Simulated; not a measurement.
# Geometry relaxation, with input and output: Si6N (part 3 of 3)

The same run, continued: Si6N (slab, 7 atoms in the cell); DFT PBEsol, scalar-relativistic, plane waves, PAW, spin-polarised; cutoff 420 eV, 9×9×1 k-mesh, Gaussian smearing of 0.05 eV, collinear spins. The structure derives from an entry of the Crystallography Open Database. The input holds or restrains some coordinates. It belongs to a series of runs on one base structure; here: N put at a top Si site.

Geometry of the input (Å; fractional positions):
```
3.8417  0.0000  0.0000
-1.9209  3.3270  0.0000
0.0000  0.0000  26.0577
Si 0.3333  0.6667  0.3262
Si 0.0000  0.0000  0.3563
Si 0.0000  0.0000  0.4466
Si 0.6667  0.3333  0.4759
Si 0.6667  0.3333  0.5685
Si 0.3333  0.6667  0.5944
N  0.3333  0.6667  0.6642
```

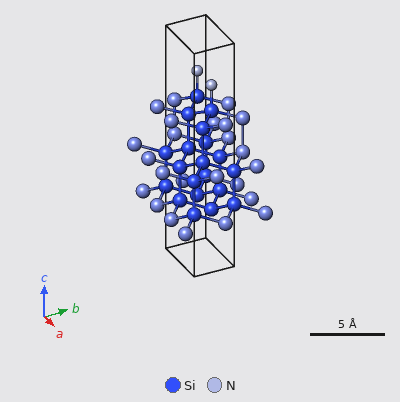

*The geometry at step 1 of the log (ball-and-stick view of the 2 × 1 repeat of the cell, with the vacuum cut short, seen slightly off an axis; neighbours outside the cell are drawn fainter).*

The program's output, continued
```
relax step   2: F+E_penalty+E_count = -4102.42503574 eV  Δ(F+E_penalty+E_count) = -6.545e-2 eV  max|allowed force component| = 9.371e-1 eV/Å  Δτ_max = 0.0520 Å  (6 SCF iters, dr2 threshold 1.00e-4 eV, accepted)
efield: sawtooth ramp at fractional position 0.9752 (handed on by an earlier solve), width 0.0400; the density the first Hamiltonian is built on has a dipole p = -0.201 e·Å; the dipole correction subtracts the counter field D = -1.09e-1 V/Å, which shifts the + side's vacuum level by +2.85 eV against the − side's; the planar-averaged density in the ramp window peaks in size at 3.1e-7 e/Å³
preconditioner: auto → none  [insulator: Δε(μ)=0.117 eV  Ē_g=8.084 eV  σ=0.050 eV  W_gap=0.77  n_scr=14 (ndim 8)  ℏωp=11.0 eV  f_vac=0.532  D(μ)=1.15/eV (n_scr^D=6)  ε∞_Penn≈2.8]
preconditioner: auto → LDOS  [metal: Δε(μ)=0.037 eV  Ē_g=7.918 eV  σ=0.050 eV  W_gap=0.39  n_scr=14 (ndim 8)  ℏωp=11.0 eV  f_vac=0.532  D(μ)=3.76/eV (n_scr^D=10)]
spin=Collinear: LDOS preconditioning applied to the charge; magnetization (m = ρ↑ − ρ↓) channel mixes plain (no charge-response kernel on spin).
density mixer auto → msr1: a metal under ldos (density of states about μ 0.75 of a free-electron gas's, 14 screened modes)
SCF 3 converged in 10 iterations: F = -4102.449003 eV  dr2 = 5.67e-7
relax step   3: F+E_penalty+E_count = -4102.44900300 eV  Δ(F+E_penalty+E_count) = -2.397e-2 eV  max|allowed force component| = 2.623e-1 eV/Å  Δτ_max = 0.0602 Å  (10 SCF iters, dr2 threshold 5.49e-5 eV, accepted)
efield: sawtooth ramp at fractional position 0.9752 (handed on by an earlier solve), width 0.0400; the density the first Hamiltonian is built on has a dipole p = -0.212 e·Å; the dipole correction subtracts the counter field D = -1.15e-1 V/Å, which shifts the + side's vacuum level by +3.00 eV against the − side's; the planar-averaged density in the ramp window peaks in size at 4.0e-7 e/Å³
preconditioner: auto → none  [insulator: Δε(μ)=0.159 eV  Ē_g=8.026 eV  σ=0.050 eV  W_gap=0.67  n_scr=14 (ndim 8)  ℏωp=11.0 eV  f_vac=0.531  D(μ)=1.12/eV (n_scr^D=6)  ε∞_Penn≈2.9]
density mixer auto → broyden: gapped, with few screened modes (density of states about μ 0.66 of a free-electron gas's, 14 screened modes)
SCF 4 converged in 8 iterations: F = -4102.451009 eV  dr2 = 1.81e-6
relax step   4: F+E_penalty+E_count = -4102.45100857 eV  Δ(F+E_penalty+E_count) = -2.006e-3 eV  max|allowed force component| = 9.910e-3 eV/Å  Δτ_max = 0.0269 Å  (8 SCF iters, dr2 threshold 5.39e-6 eV, accepted)
iter 1 solved again at ethr=6.25e-9 eV; its pass at ethr=3.10e-3 eV (dr2=1.81e-6 eV) is discarded
SCF iter   1: F=—  HF=-4102.451010 eV  |F-HF|=—  |Δ(HF+E_count)|=         —  Δρ=1.58e-5 (↑1.40e-5 ↓1.58e-5)  dr2=1.81e-6  dr2_m=3.46e-8  M=0.988 μB ∫|m|=2.784 μB  β_m=1.20  ethr=6.25e-9  p=-0.210 e·Å  D=-1.14e-1 V/Å  ΔV_dip=2.97 eV  dr2_dipole=6.95e-7  V_vac-E_F(+/−)=7.54/4.56 eV  ⟨swp⟩=1.0  Hψ=1680  notcnv=0
efield: sawtooth ramp at fractional position 0.9752 (handed on by an earlier solve), width 0.0400; the density the first Hamiltonian is built on has a dipole p = -0.210 e·Å; the dipole correction subtracts the counter field D = -1.14e-1 V/Å, which shifts the + side's vacuum level by +2.97 eV against the − side's; the planar-averaged density in the ramp window peaks in size at 2.8e-7 e/Å³
preconditioner: auto → none  [insulator: Δε(μ)=0.161 eV  Ē_g=8.035 eV  σ=0.050 eV  W_gap=0.62  n_scr=14 (ndim 8)  ℏωp=11.0 eV  f_vac=0.531  D(μ)=1.13/eV (n_scr^D=6)  ε∞_Penn≈2.9]
SCF iter   2: F=—  HF=-4102.451014 eV  |F-HF|=—  |Δ(HF+E_count)|=   3.71e-6  Δρ=2.42e-5 (↑1.69e-5 ↓2.42e-5)  dr2=7.59e-5  dr2_m=2.16e-7  M=0.986 μB ∫|m|=2.784 μB  β_m=1.20  ethr=6.24e-9  p=-0.209 e·Å  D=-1.14e-1 V/Å  ΔV_dip=2.96 eV  dr2_dipole=4.13e-5  V_vac-E_F(+/−)=7.53/4.57 eV  ⟨swp⟩=2.0  Hψ=640  notcnv=0  κ⁻¹=1.0e0(r=1)
density mixer auto → broyden: gapped, with few screened modes (density of states about μ 0.63 of a free-electron gas's, 14 screened modes)
SCF iter   3: F=—  HF=-4102.451010 eV  |F-HF|=—  |Δ(HF+E_count)|=   3.60e-6  Δρ=9.73e-6 (↑9.73e-6 ↓9.57e-6)  dr2=3.50e-7  dr2_m=1.56e-9  M=0.988 μB ∫|m|=2.784 μB  β_m=1.20  ethr=6.24e-9  p=-0.210 e·Å  D=-1.14e-1 V/Å  ΔV_dip=2.97 eV  dr2_dipole=4.22e-8  V_vac-E_F(+/−)=7.53/4.56 eV  ⟨swp⟩=2.0  Hψ=616  notcnv=0  κ⁻¹=3.4e-4(r=2)
SCF iter   4: F=—  HF=-4102.451010 eV  |F-HF|=—  |Δ(HF+E_count)|=   1.56e-7  Δρ=4.07e-6 (↑3.57e-6 ↓4.07e-6)  dr2=1.09e-7  dr2_m=1.08e-9  M=0.988 μB ∫|m|=2.784 μB  β_m=1.20  ethr=1.21e-9  p=-0.210 e·Å  D=-1.14e-1 V/Å  ΔV_dip=2.97 eV  dr2_dipole=1.25e-9  V_vac-E_F(+/−)=7.53/4.56 eV  ⟨swp⟩=2.5  Hψ=694  notcnv=0  κ⁻¹=2.6e-4(r=3)
SCF iter   5: F=-4102.451010 eV  HF=-4102.451010 eV  |F-HF|=7.31e-9  |Δ(HF+E_count)|=   2.46e-8  Δρ=2.09e-6 (↑1.97e-6 ↓2.09e-6)  dr2=3.36e-8  dr2_m=1.89e-10  M=0.988 μB ∫|m|=2.784 μB  ethr=3.45e-10  p=-0.210 e·Å  D=-1.14e-1 V/Å  ΔV_dip=2.97 eV  dr2_dipole=4.59e-10  V_vac-E_F(+/−)=7.53/4.56 eV  ⟨swp⟩=9.7  Hψ=3473  notcnv=0
SCF 5 converged in 5 iterations: F = -4102.451010 eV  dr2 = 3.36e-8
relax step   5: F+E_penalty+E_count = -4102.45101023 eV  Δ(F+E_penalty+E_count) = -1.661e-6 eV  max|allowed force component| = 8.993e-3 eV/Å  Δτ_max = 0.0000 Å  (5 SCF iters, accepted)
WARN: The output density's exchange-correlation potential varies sharply where the density is thin. Do not read a vacuum level from v_tot or v_xc, or from such a field of the output density. On a cell that repeats whose density bears no net charge and no dipole along the vacuum's axis use v_es (v_loc + v_h of the components); under efield.dipole_correction with no amplitude use v_es + v_field, which holds any external_charges[].barrier, or the levels of the report's work_function block, which leave it out; under a non-zero efield.amplitude the vacuum is tilted and has no level; on a cell that repeats and bears such a dipole with no correction it is tilted too, and efield.dipole_correction with no amplitude gives each side of its ramp a level where efield: is served; in a cell that repeats whose density bears a net charge (total_charge, or a fill off its count) it is curved and has none; of a slab under crystal.periodic whose density bears no net charge use v_es, which has a level on each side, short of where the two are joined; of another it falls or rises all the way out and has none; of a slab beside external_charges read slab_vacuum_level instead, which it has where they leave it neutral. The grid or the basis barely resolves most such structure, and the values can differ between equally converged runs; as a rule a tighter scf.convergence.dr2_threshold does not remove it. Where the density itself ripples (under the LDA too) a higher basis.ecutwfc lessens it. The files hold the spikes' plane waves up to the density's cutoff. Files: v_tot_of_output_density and the like, and their columns of v_z.tsv (output.write_potential); v_xc_of_output_density and the like, and their columns of v_comp_z.tsv (output.write_potential_components). Measured: with its Gaussian average of σ = 0.25 Å subtracted twice, the exchange-correlation potential is over 0.1 eV at 700 of the grid points where the equally averaged density (valence and model cores) is under 1e-3 e/Å³, and 0.459 eV at the most among them, at an averaged density of 7.5e-4 e/Å³. The input density's (outcome.potential() and, of a run that writes arrays, v_tot and v_xc) is over 0.1 eV, so measured, at 639 points of its own thin density, 0.456 eV at the most. See output.write_potential in the manual, Limitations
SCF converged after 5 iterations
Stability not checked: this state was not tested for a lower state beside it, because the mixer in use, unlike msr1, does not test its closes by its own steps (another_mixer; see scf.mixing.algorithm and scf.lower_state_search)
Magnetization: 0.9876 μB (14.9938 up, 14.0062 down)
Absolute magnetization: 2.7908 μB (∫|ρ↑−ρ↓|, with the PAW one-centre terms)
Spin contamination: 0.9087 ħ² per cell (⟨S²⟩ above its minimum at these occupations)
Per-site moments (μB) at R_I (Å): [(-0.21491886511580588, 0.9704316147696359), (-0.027705658386510963, 0.9704316147696359), (-0.04622077292627736, 0.9689976155394106), (-0.0009953250637600452, 0.9689976155394106), (0.09196753854274141, 0.9704541622623996), (-0.00862420391177523, 0.7179512351141291), (1.0243546604005074, 0.7179512351141291)]
Free energy (F): -4102.451010 eV
Harris-Foulkes:  -4102.451010 eV  (|F-HF|=7.31e-9)
Internal energy: -4102.449596 eV  (E = F + TS)
E sigma→0 (E₀):  -4102.450303 eV
Entropy (-TS):   -0.001414 eV (-0.202 meV/atom)
Fermi energy:    -1.334039 eV
Dipole field:    D = -0.113984 V/Å  (p = -0.209796 e·Å, saw-weighted, corrected)
Work function:   Φ+ = 7.5334 eV   Φ− = 4.5632 eV
Levels:          The Fermi level and band energies are counted from a zero that moves with the ramp; work functions are not
--- Per-component energies (eV) ---
  E_band       = -191.919797
  E_kinetic    = 362.640387
  E_local      = -9267.760195  (includes V_loc(G=0)·N_el)
  E_nonlocal   = 204.386185
  E_hartree    = 4446.276927
  E_xc         = -383.332911
  E_vxc        = -351.063896  (∫ρ·V_xc dr)
  E_paw        = -3114.973774  (= ΣΔE_a)
  E_vpaw       = -32.792285  (= ΣTr[D̂ρ^β])
  E_aug_tail   = 0.000117  (compensation charges beyond the density's cutoff)
  E_efield     = 0.011957  (sawtooth field / dipole correction)
  E_vefield    = 0.126213  (∫n·V_field dr)
  E_ewald      = 3650.084247
  E_core_change = 0.217463  (= ΣΔE_core)
  E_smearing   = -0.001414  (= −TS)
  E_closure    = 0.000000  (closes the sum)
  Σ components = -4102.451010   (vs F -4102.451010, Δ=0.00e0)
--- Forces (eV/Å), atoms counted from 1 ---
  atom   1  Si     0.00000000     0.00000000     0.46338244
  atom   2  Si    -0.00000000    -0.00000000    -0.58257409
  atom   3  Si     0.00000000     0.00000000     0.11872287
  atom   4  Si     0.00000000    -0.00000000     0.00802973
  atom   5  Si     0.00000000     0.00000000     0.00063312
  atom   6  Si     0.00000000    -0.00000000     0.00072123
  atom   7  N      0.00000000     0.00000000    -0.00899323
  max |Σ_I F_I| component: 7.79e-5 eV/Å
--- Band table (eV; the first three rows and the last of 24) ---
  k-point 0 ↑: bands = ["-16.1092", "-13.1187", "-12.1072", "-11.1818", "-7.2131", "-5.0333", "-3.6851", "-3.6851", "-3.4364", "-2.4811", "-2.4811", "-1.8192", "-1.8192", "-1.3234", "-1.3234", "-1.0005", "0.1382", "0.5127", "1.4334", "1.5975", "1.5975", "1.9883", "1.9883"]
  k-point 1 ↑: bands = ["-16.0808", "-12.9780", "-11.9720", "-11.0478", "-7.1557", "-5.0414", "-4.0810", "-3.7715", "-3.5862", "-3.3181", "-2.7733", "-2.6724", "-2.1433", "-2.0402", "-1.4846", "-0.9263", "0.7075", "0.9514", "1.4092", "1.9049", "1.9478", "2.1159", "2.4847"]
  k-point 2 ↑: bands = ["-16.0084", "-12.5627", "-11.5746", "-10.6507", "-7.1375", "-5.5974", "-4.9827", "-4.7413", "-4.1148", "-3.9971", "-3.3476", "-3.2844", "-2.8055", "-2.4910", "-1.8241", "-0.9994", "0.2053", "0.7034", "1.2604", "2.1392", "2.6089", "2.6403", "3.4445"]
  k-point 11 ↓: bands = ["-13.8475", "-10.2523", "-10.1494", "-9.0170", "-8.2581", "-8.2031", "-8.0051", "-5.7138", "-5.6122", "-5.6071", "-4.0510", "-4.0400", "-2.9668", "-2.1749", "-1.1552", "-0.9728", "1.2423", "1.3149", "1.4942", "3.6356", "3.9047", "3.9131", "4.5458"]
--- Relaxed structure (5 steps of the walk, 5 accepted, 0 SCFs on fresh bases) ---
  F+E_penalty+E_count = -4102.45101023 eV   max|allowed force component| = 8.993e-3 eV/Å
  atoms:
    - { symbol: Si, position: [0.33333333333333326, 0.6666666666666665, 0.3261993600999999] }
    - { symbol: Si, position: [5.286776307661908e-18, -9.251858538569896e-17, 0.3562936365999999] }
    - { symbol: Si, position: [5.286776307661908e-18, -9.251858538569896e-17, 0.44657646639999987] }
    - { symbol: Si, position: [0.6666666666666666, 0.3333333333333332, 0.47626811454485746] }
    - { symbol: Si, position: [0.6666666666666666, 0.3333333333333332, 0.566553041946974] }
    - { symbol: Si, position: [0.33333333333333326, 0.6666666666666665, 0.5970725635754144] }
    - { symbol: N, position: [0.33333333333333326, 0.6666666666666665, 0.6638662130450865] }
--- Löwdin populations: 7 sites ---
  site symbol       q [e]    m [muB]
     0     Si      3.9475    -0.7046
     1     Si      3.9663     0.0038
     2     Si      3.9485    -0.0994
     3     Si      3.9597     0.0002
     4     Si      4.0068     0.2080
     5     Si      3.5545    -0.1197
     6      N      5.2900     1.6760
  spilling = 0.011267 (of n_electrons = 29.000000)
```

File populations.tsv
```
# site	symbol	l	j	q_up	q_dn
# orbitals = lowdin
# n_electrons = 29.000000
# spilling = 0.011267
0	Si	0_3S	-	0.624459	0.705775
0	Si	1_3P	-	0.996996	1.620242
1	Si	0_3S	-	0.596428	0.591893
1	Si	1_3P	-	1.388616	1.389370
2	Si	0_3S	-	0.594397	0.609148
2	Si	1_3P	-	1.330155	1.414779
3	Si	0_3S	-	0.594233	0.597197
3	Si	1_3P	-	1.385706	1.382565
4	Si	0_3S	-	0.628774	0.591148
4	Si	1_3P	-	1.478640	1.308224
5	Si	0_3S	-	0.543357	0.558389
5	Si	1_3P	-	1.174081	1.278708
6	N	0_2S	-	0.899541	0.882437
6	N	1_2P	-	2.583457	0.924538
```

Trajectory as extended XYZ (Å, eV, eV/Å), 5 frames, from step=1 to step=5
```
7
Lattice="3.8417 0.0000 0.0000 -1.9209 3.3270 0.0000 0.0000 0.0000 26.0577" Properties=species:S:1:pos:R:3:forces:R:3 step=1 energy=-4102.35959
Si    0.0000    2.2180    8.5000    0.0000   0.0000   0.4643
Si    0.0000    0.0000    9.2842    0.0000   0.0000  -0.5943
Si    0.0000    0.0000   11.6367    0.0000   0.0000   0.0949
Si    1.9209    1.1090   12.4013    0.0000   0.0000   0.3719
Si    1.9209    1.1090   14.8134    0.0000   0.0000  -0.9009
Si    0.0000    2.2180   15.4874    0.0000   0.0000   1.6716
N     0.0000    2.2180   17.3074    0.0000   0.0000  -1.1063
7
Lattice="3.8417 0.0000 0.0000 -1.9209 3.3270 0.0000 0.0000 0.0000 26.0577" Properties=species:S:1:pos:R:3:forces:R:3 step=2 energy=-4102.42504
Si    0.0000    2.2180    8.5000    0.0000   0.0000   0.4642
Si    0.0000    0.0000    9.2842    0.0000   0.0000  -0.5871
Si    0.0000    0.0000   11.6367    0.0000   0.0000   0.1085
Si    1.9209    1.1090   12.4063    0.0000   0.0000   0.1496
Si    1.9209    1.1090   14.7791    0.0000   0.0000  -0.2426
Si    0.0000    2.2180   15.5394    0.0000   0.0000   0.9371
N     0.0000    2.2180   17.3321    0.0000   0.0000  -0.8319
7
Lattice="3.8417 0.0000 0.0000 -1.9209 3.3270 0.0000 0.0000 0.0000 26.0577" Properties=species:S:1:pos:R:3:forces:R:3 step=3 energy=-4102.44900
Si    0.0000    2.2180    8.5000    0.0000   0.0000   0.4649
Si    0.0000    0.0000    9.2842    0.0000   0.0000  -0.5838
Si    0.0000    0.0000   11.6367    0.0000   0.0000   0.1186
Si    1.9209    1.1090   12.4114    0.0000   0.0000  -0.0543
Si    1.9209    1.1090   14.7573    0.0000   0.0000  -0.0119
Si    0.0000    2.2180   15.5443    0.0000   0.0000  -0.1953
N     0.0000    2.2180   17.2719    0.0000   0.0000   0.2623
7
Lattice="3.8417 0.0000 0.0000 -1.9209 3.3270 0.0000 0.0000 0.0000 26.0577" Properties=species:S:1:pos:R:3:forces:R:3 step=4 energy=-4102.45101
Si    0.0000    2.2180    8.5000    0.0000   0.0000   0.4632
Si    0.0000    0.0000    9.2842    0.0000   0.0000  -0.5823
Si    0.0000    0.0000   11.6367    0.0000   0.0000   0.1186
Si    1.9209    1.1090   12.4104    0.0000   0.0000   0.0082
Si    1.9209    1.1090   14.7631    0.0000   0.0000   0.0006
Si    0.0000    2.2180   15.5583    0.0000   0.0000   0.0007
N     0.0000    2.2180   17.2988    0.0000   0.0000  -0.0099
7
Lattice="3.8417 0.0000 0.0000 -1.9209 3.3270 0.0000 0.0000 0.0000 26.0577" Properties=species:S:1:pos:R:3:forces:R:3 step=5 energy=-4102.45101
Si    0.0000    2.2180    8.5000    0.0000   0.0000   0.4634
Si    0.0000    0.0000    9.2842    0.0000   0.0000  -0.5826
Si    0.0000    0.0000   11.6367    0.0000   0.0000   0.1187
Si    1.9209    1.1090   12.4104    0.0000   0.0000   0.0080
Si    1.9209    1.1090   14.7631    0.0000   0.0000   0.0006
Si    0.0000    2.2180   15.5583    0.0000   0.0000   0.0007
N     0.0000    2.2180   17.2988    0.0000   0.0000  -0.0090
```

Summary

| quantity | value |
| --- | --- |
| outcome | converged under the restraints of the input |
| electrons treated | 29 |
| free energy | −4102.4510 eV |
| work function, top face | 7.53 eV |
| work function, bottom face | 4.56 eV |
| Fermi energy | −1.334 eV |
| gap on the k-point mesh | 0.04 eV by band count, under the smearing |
| net moment of the cell | 0.99 μB |
| integrated absolute moment | 2.79 μB |
| final volume | 333.06 Å³ |
| work function (upper face) | 7.53 eV |
| largest force (length of the vector) at the end, held atoms and coordinates included | 0.583 eV/Å |
| hardware | 1 thread of Intel Xeon @ 2.70GHz, 189 GiB of memory available, shared host |
| wall time | 2.5 min |
| peak memory | 0.6 GiB |

Notes

Warnings of the run: the exchange-correlation potential is rough where the density is thin.
